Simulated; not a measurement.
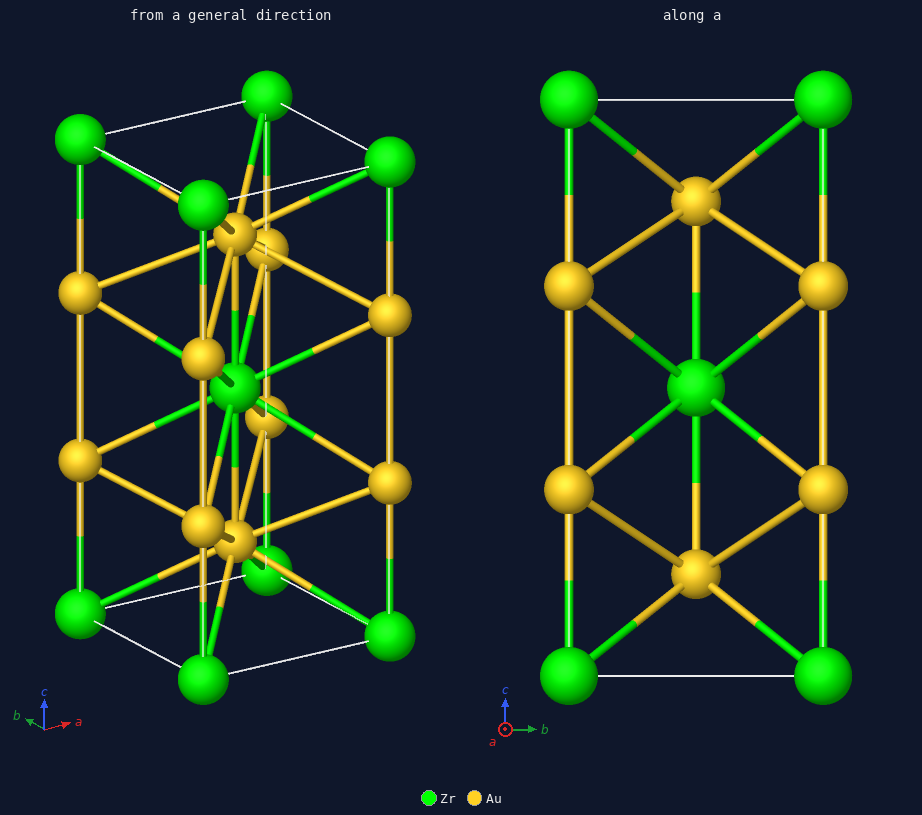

View from a general direction and along the a axis, drawn as a ball-and-stick model. The wireframe shows the conventional unit cell.

Q: Count the atoms and give the formula.

A: ZrAu2. The cell holds 2 Zr, 4 Au, counting shared atoms by their share.

Q: Which Bravais lattice does it have?

A: Body-centred tetragonal.

Q: What is the Hermann-Mauguin symbol of the space group?

A: I4/mmm (No. 139), with Zr on 2a and Au on 4e.

Its origin is a structure listed in the Materials Project. The cell was then strained or its atoms displaced on purpose. A calculation with the program used it as input.

At this level of theory the cell isn't at rest (stretched, at -11 GPa and force components up to 0.8 eV/Å), so its distances can differ from those at equilibrium, the more so the softer the solid.

Cost: the PBE single point behind this (3 atoms in its input) took 18 s of wall time on one thread (processor not recorded). The program was a development build.
